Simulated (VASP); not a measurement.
# GaP: single-point calculation (part 1 of 2)

The run: single-point calculation of GaP (R-3m, 4 atoms in the cell). Method and program: Kohn-Sham DFT of a periodic cell, PBEsol, VASP PAW PBE potentials, recommended, no spin polarisation (VASP 6.6.1).

The structure derives from a Materials Project entry. It belongs to a series of runs on one base structure; here: strain +0.000 along x and y, -0.080 along z, atoms carried along.

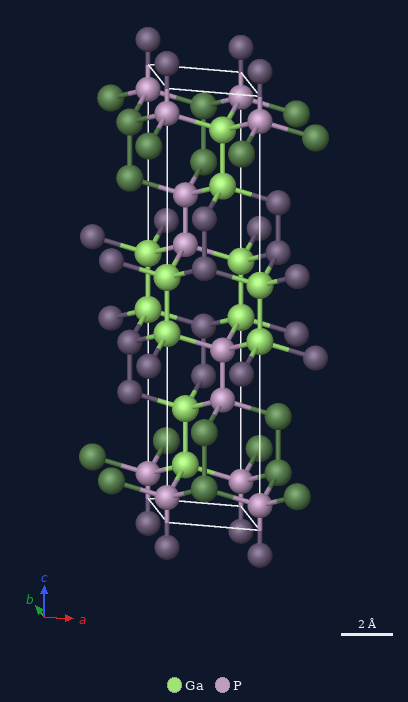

Fig. 1: The structure (ball-and-stick view of the cell 3 times as large as that of the calculation, set on its symmetry axes, seen slightly off an axis; neighbours outside the cell are drawn fainter). An atom can appear more than once, as a periodic image.

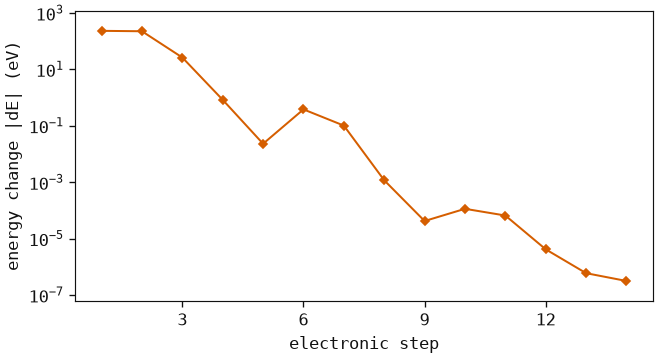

Fig. 2: Convergence of the self-consistent field: energy change |dE| against the electronic step. It takes 14 electronic steps. The density is held fixed in the first few steps, and dE rises again when its update begins.

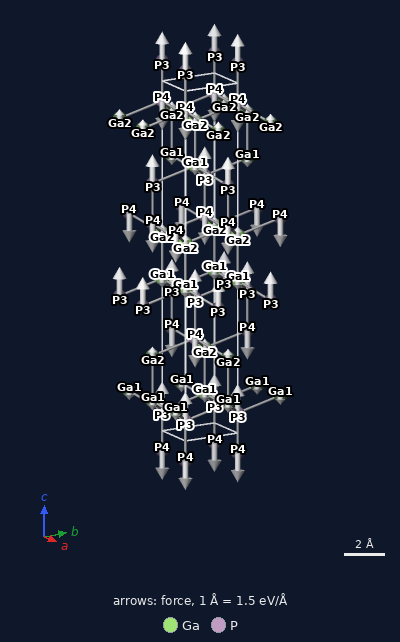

Fig. 3: Forces on the atoms as white arrows (ball-and-stick view of the cell 3 times as large as that of the calculation, set on its symmetry axes, seen slightly off an axis; neighbours outside the cell are drawn fainter; atoms are numbered from 1 in the order of the input). The largest act on P3, P4 (2.23 eV/Å); Ga1, Ga2 (0.71 eV/Å). The geometry is not a stationary point of this energy.

These pictures come from the run below.

### INCAR
```
  PREC = Accurate
  ENCUT = 520
  EDIFF = 1E-6
  ISMEAR = 0
  SIGMA = 0.05
  LREAL = F
  LASPH = T
  NELM = 100
  ALGO = Fast
  ISIF = 2
  LWAVE = F
  LCHARG = F
  GGA = PS
  NBANDS = 26
```

### KPOINTS
```
Automatic mesh
0
Gamma
  9 9 9
```

### POSCAR
```
GaP
1.0
    1.9430151755      1.1218003346      5.9163452923
   -1.9430151755      1.1218003346      5.9163452923
    0.0000000000     -2.2436006692      5.9163452923
Ga P
2 2
Direct
    0.4353720000      0.4353720000      0.4353720000
    0.5646280000      0.5646280000      0.5646280000
    0.0573890000      0.0573890000      0.0573890000
    0.9426110000      0.9426110000      0.9426110000
```

Run as:
```bash
cat potpaw_PBE.64/Ga_d/POTCAR potpaw_PBE.64/P/POTCAR > POTCAR
mpirun -np 1 vasp_std > vasp.out
```

### OSZICAR
```
N       E                     dE             d eps       ncg     rms          rms(c)
DAV:   1     0.231231188635E+03    0.23123E+03   -0.17111E+04  4470   0.206E+03
DAV:   2     0.760516336858E+01   -0.22363E+03   -0.21540E+03  4772   0.432E+02
DAV:   3    -0.185938064330E+02   -0.26199E+02   -0.25703E+02  5590   0.120E+02
DAV:   4    -0.194233980846E+02   -0.82959E+00   -0.82700E+00  5120   0.216E+01
DAV:   5    -0.194463758397E+02   -0.22978E-01   -0.22955E-01  6034   0.338E+00    0.750E+00
RMM:   6    -0.190661669636E+02    0.38021E+00   -0.41281E-01  6495   0.500E+00    0.452E+00
RMM:   7    -0.189650483003E+02    0.10112E+00   -0.29781E-01  6251   0.286E+00    0.954E-01
RMM:   8    -0.189638828686E+02    0.11654E-02   -0.43463E-02  6892   0.156E+00    0.205E-01
RMM:   9    -0.189639247766E+02   -0.41908E-04   -0.73214E-03  6930   0.678E-01    0.920E-02
RMM:  10    -0.189640382740E+02   -0.11350E-03   -0.12758E-03  7185   0.300E-01    0.673E-02
RMM:  11    -0.189641038704E+02   -0.65596E-04   -0.30878E-04  7329   0.124E-01    0.230E-02
RMM:  12    -0.189640997175E+02    0.41529E-05   -0.66211E-05  7124   0.571E-02    0.239E-02
RMM:  13    -0.189641003108E+02   -0.59324E-06   -0.16105E-05  6451   0.287E-02    0.171E-02
RMM:  14    -0.189640999970E+02    0.31370E-06   -0.53444E-06  5215   0.210E-02
   1 F= -.18964100E+02 E0= -.18964100E+02  d E =-.291218E-13
```

### Parts of OUTCAR
```
PREC = Accurate
   ENCUT = 520
   EDIFF = 1E-6
   ISMEAR = 0
   LREAL = F
   LASPH = T
   NELM = 100
   ISIF = 2
   GGA = PS

 ion  position               nearest neighbor table
   1  0.435  0.435  0.435-   2 2.29   3 2.38   3 2.38   3 2.38
   2  0.565  0.565  0.565-   1 2.29   4 2.38   4 2.38   4 2.38
   3  0.057  0.057  0.057-   4 2.04   1 2.38   1 2.38   1 2.38
   4  0.943  0.943  0.943-   3 2.04   2 2.38   2 2.38   2 2.38

  LATTYP: Found a trigonal (rhomboedric) cell.
 ALAT       =     6.3274707096
 COS(alpha) =     0.8114085091

  Lattice vectors:

 A1 = (   1.9430151755,   1.1218003346,   5.9163452923)
 A2 = (  -1.9430151755,   1.1218003346,   5.9163452923)
 A3 = (   0.0000000000,  -2.2436006692,   5.9163452923)

Analysis of symmetry for initial positions (statically):
=====================================================================
 Subroutine PRICEL returns:
 Original cell was already a primitive cell.

 Routine SETGRP: Setting up the symmetry group for a
 trigonal (rhombohedral) supercell.

 Subroutine GETGRP returns: Found 12 space group operations
 (whereof 12 operations were pure point group operations)
 out of a pool of 12 trial point group operations.

The static configuration has the point symmetry D_3d.

Analysis of symmetry for dynamics (positions and initial velocities):
=====================================================================
 Subroutine PRICEL returns:
 Original cell was already a primitive cell.

 Routine SETGRP: Setting up the symmetry group for a
 trigonal (rhombohedral) supercell.

 Subroutine GETGRP returns: Found 12 space group operations
 (whereof 12 operations were pure point group operations)
 out of a pool of 12 trial point group operations.

The dynamic configuration has the point symmetry D_3d.

 Subroutine INISYM returns: Found 12 space group operations
 (whereof 12 operations are pure point group operations),
 and found     1 'primitive' translations

----------------------------------------------------------------------------------------

                                     Primitive cell

  volume of cell :      77.3743

  direct lattice vectors                    reciprocal lattice vectors
     1.943015176  1.121800335  5.916345292     0.257332010  0.148570705  0.056341088
    -1.943015176  1.121800335  5.916345292    -0.257332010  0.148570705  0.056341088
     0.000000000 -2.243600669  5.916345292     0.000000000 -0.297141410  0.056341088

  length of vectors
     6.327470710  6.327470710  6.327470710     0.302435672  0.302435672  0.302435672

  position of ions in fractional coordinates (direct lattice)
     0.435372000  0.435372000  0.435372000
     0.564628000  0.564628000  0.564628000
     0.057389000  0.057389000  0.057389000
     0.942611000  0.942611000  0.942611000

  ion indices of the primitive-cell ions
   primitive index   ion index
                 1           1
                 2           2
                 3           3
                 4           4

----------------------------------------------------------------------------------------

 KPOINTS: Automatic mesh

Automatic generation of k-mesh.
 Grid dimensions read from file:
 generate k-points for:    9    9    9

 Generating k-lattice:

  Cartesian coordinates                     Fractional coordinates (reciprocal lattice)
     0.028592446  0.016507856  0.006260121     0.111111111 -0.000000000 -0.000000000
    -0.028592446  0.016507856  0.006260121    -0.000000000  0.111111111 -0.000000000
     0.000000000 -0.033015712  0.006260121    -0.000000000 -0.000000000  0.111111111

  Length of vectors
     0.033603964  0.033603964  0.033603964

  Shift w.r.t. Gamma in fractional coordinates (k-lattice)
     0.000000000  0.000000000  0.000000000

 Subroutine IBZKPT returns following result:
 ===========================================

 Found     85 irreducible k-points:

 Following reciprocal coordinates:
            Coordinates               Weight
  0.000000  0.000000  0.000000      1.000000
  0.111111 -0.000000  0.000000      6.000000
  0.222222 -0.000000  0.000000      6.000000
  0.333333  0.000000  0.000000      6.000000
  0.444444 -0.000000  0.000000      6.000000
  0.111111  0.111111  0.000000      6.000000
  0.222222  0.111111  0.000000     12.000000
  0.333333  0.111111  0.000000     12.000000
  0.444444  0.111111  0.000000     12.000000
 -0.444444  0.111111  0.000000     12.000000
 -0.333333  0.111111  0.000000     12.000000
 -0.222222  0.111111  0.000000     12.000000
 -0.111111  0.111111  0.000000      6.000000
  0.222222  0.222222  0.000000      6.000000
  0.333333  0.222222  0.000000     12.000000
  0.444444  0.222222  0.000000     12.000000
 -0.444444  0.222222 -0.000000     12.000000
 -0.333333  0.222222  0.000000     12.000000
 -0.222222  0.222222  0.000000      6.000000
  0.333333  0.333333  0.000000      6.000000
  0.444444  0.333333  0.000000     12.000000
 -0.444444  0.333333 -0.000000     12.000000
 -0.333333  0.333333  0.000000      6.000000
  0.444444  0.444444  0.000000      6.000000
 [... further k-points ...]
   k-points           NKPTS =     85   k-points in BZ     NKDIM =     85   number of bands    NBANDS=     26
   number of dos      NEDOS =    301   number of ions     NIONS =      4
   total plane-waves  NPLWV = 110592
   dimension x,y,z NGX =    48 NGY =   48 NGZ =   48
   dimension x,y,z NGXF=    96 NGYF=   96 NGZF=   96
   ions per type =               2   2
   NGX,Y,Z   is equivalent  to a cutoff of  12.61, 12.61, 12.61 a.u.
   NGXF,Y,Z  is equivalent  to a cutoff of  25.22, 25.22, 25.22 a.u.
 SYSTEM =  unknown system
   PREC   = accura    normal or accurate (medium, high low for compatibility)
   ISTART =      0    job   : 0-new  1-cont  2-samecut
   ICHARG =      2    charge: 1-file 2-atom 10-const
   ISPIN  =      1    spin polarized calculation?
   LNONCOLLINEAR =      F non collinear calculations
   LSORBIT =      F    spin-orbit coupling
   LASPH  =      T    aspherical Exc in radial PAW
   ENCUT  =  520.0 eV  38.22 Ry    6.18 a.u.  11.76 11.76 11.76*2*pi/ulx,y,z
   NELM   =    100;   NELMIN=  2; NELMDL= -5     # of ELM steps
   EDIFF  = 0.1E-05   stopping-criterion for ELM
   LREAL  =      F    real-space projection
   EDIFFG = 0.1E-04   stopping-criterion for IOM
   NSW    =      0    number of steps for IOM
   IBRION =     -1    ionic relax: 0-MD 1-quasi-New 2-CG
   NFREE  =      0    steps in history (QN), initial steepest desc. (CG)
   ISIF   =      2    stress and relaxation
   ISYM   =      2    0-nonsym 1-usesym 2-fastsym
   POTIM  = 0.5000    time-step for ionic-motion
   TEBEG  =    0.0;   TEEND  =   0.0 temperature during run
   PSTRESS=    0.0 pullay stress
   NELECT =      36.0000    total number of electrons
   NUPDOWN=      -1.0000    fix difference up-down
   EMIN   =  10.00;   EMAX   =-10.00  energy-range for DOS
   EFERMI =   0.00;   METHOD = LEGACY
   ISMEAR =     0;   SIGMA  =   0.05  broadening in eV -4-tet -1-fermi 0-gaus
   EFERMI_NEDOS =   21; number of points for ismear=-14 and -15
   IALGO  =     68    algorithm
   IMIX   =      4    mixing-type and parameters
     AMIX     =   0.40;   BMIX     =  1.00
     AMIX_MAG =   1.60;   BMIX_MAG =  1.00
  volume/ion in A,a.u.               =      19.34       130.54
  Fermi-wavevector in a.u.,A,eV,Ry     =   1.268558  2.397226 21.895014  1.609238
  Thomas-Fermi vector in A             =   2.401646
   LORBIT       =      0    0 simple, 1 ext, 2 COOP (PROOUT), +10 PAW based schemes
   GGA     = PS    functional components
   LHFCALC =     F    Hartree Fock is set to
   AEXX    =    0.0000 exact exchange contribution
```

Run time: the PBEsol single point behind this (4 atoms in its input) took 3.6 min of wall time on one MPI rank of Intel Xeon 6975P-C (Granite Rapids). The host was shared, so the time is rough.
